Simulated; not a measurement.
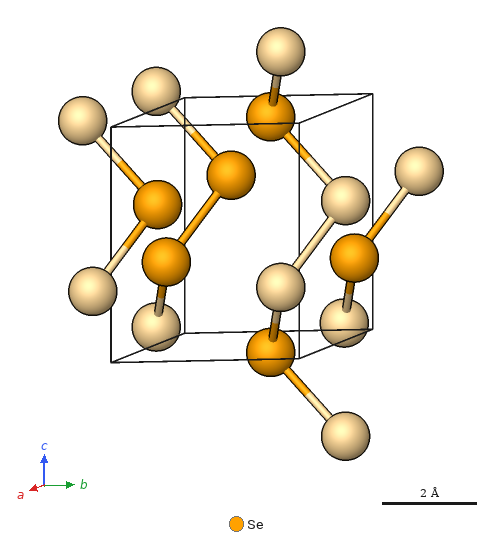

The structure above is drawn in ball-and-stick style and viewed slightly off an axis. The wireframe shows the conventional unit cell. Atoms just outside the outline that bond to atoms inside are added, in fainter colours.

Se, space group P3_121 (No. 152), a = 4.066 Å, b = 4.066 Å, c = 5.127 Å, α = 90.00°, β = 90.00°, γ = 120.00°. Starting structure: a structure as deposited in the Crystallography Open Database. Earlier steps of the study, as a rule a relaxation of our own, may have changed the cell and positions, so they can lie some per cent off the listed ones. It went into a calculation with the program.

This one geometry was computed with an electronic-structure code (DFT, plane waves, PAW) at four levels of theory: r2SCAN, LDA, PBE+D3(BJ) with spin-orbit coupling and PBE+D3(BJ).

Which level gives the highest pressure at this volume, and what does that say about its equilibrium volume?

Answer. Highest: r2SCAN (1.2 GPa), which points to the largest equilibrium volume. Lowest, with the smallest volume: LDA (-2.2 GPa). Levels within 0.5 GPa of each other can't be told apart.

How does the band gap change with the level of theory?

Answer. PBE+D3(BJ) with spin-orbit coupling: a gap of 0.38 eV, indirect; LDA: a gap of 0.38 eV, indirect; PBE+D3(BJ): a gap of 0.47 eV, indirect; r2SCAN: a gap of 0.69 eV, indirect.

Collect the results in a table.

Answer.
| level | cutoff (eV) | k-mesh of the run's cell | gap (eV) | pressure (GPa) |
| --- | --- | --- | --- | --- |
| r2SCAN | 500 | 12×12×8 | 0.69 | 1.2 |
| LDA | 420 | 12×12×8 | 0.38 | -2.2 |
| PBE+D3(BJ) with spin-orbit coupling | 420 | 12×12×8 | 0.38 | 0.1 |
| PBE+D3(BJ) | 420 | 12×12×8 | 0.47 | 0.0 |

Gaps are taken on the k-mesh, the band path or extra points of each run.

Wall times with 3 atoms in the input: LDA single point, 2.3 min; PBE+D3(BJ) single point, 2.5 min; PBE+D3(BJ) single point with spin-orbit coupling, 3.8 min; r2SCAN single point, 4.5 min. They ran on one thread of AMD EPYC 7R43 (Zen 3). Launch command: `dft run input.yaml --threads 1 --pin off --max-ram 2560MiB --backend cpu --events-out ev --progress --plain --runs-dir out`. Each time covers all that its run computed. The hosts were shared with other jobs. The program was a development build.
